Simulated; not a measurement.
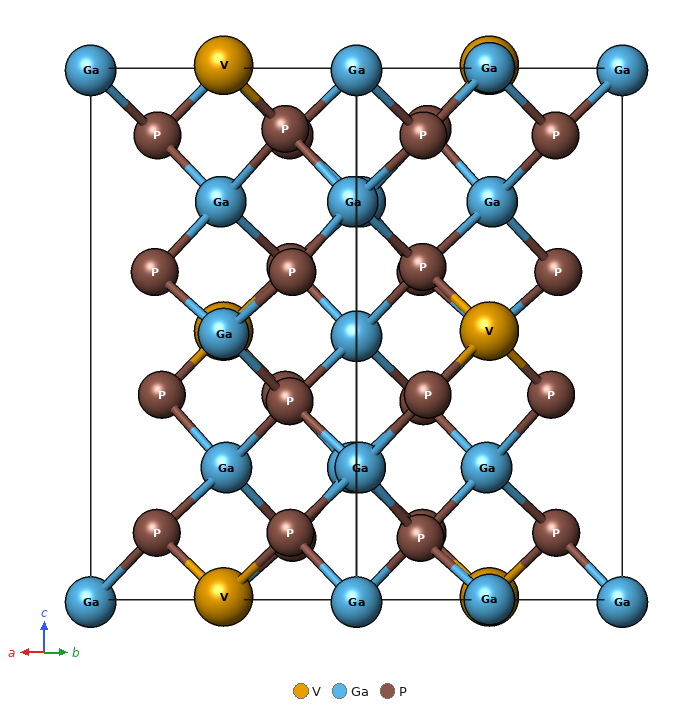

The image is a ball-and-stick drawing of a crystal, viewed along [110]. The conventional unit cell is drawn as a box.

Size of the cell: a = 7.79 Å, b = 7.79 Å, c = 11.01 Å, α = 90.00°, β = 90.00°, γ = 90.00°.

The composition is VGa6P8.

> Identify the Bravais lattice.

Body-centred orthorhombic.

> What is Ga bonded to?

Four P in a tetrahedral arrangement at about 2.4 to 2.5 Å.

> How far does the bonding extend?

The bonds build a three-dimensional framework.

It derives from a structure listed in the Materials Project, repeated into a supercell with a point defect put in. Earlier steps of the study, as a rule a relaxation of our own, may have changed the cell and positions, so they can lie some per cent off the listed ones. It was set up as input for a calculation with the program.

Cost: a run of the PBE path search behind this (15 atoms in its input) lasted 8.4 min of wall time on 4 threads of AMD EPYC 9R45 (Zen 5), with a peak memory of 3 GiB. The host was shared, and the program was a development build.
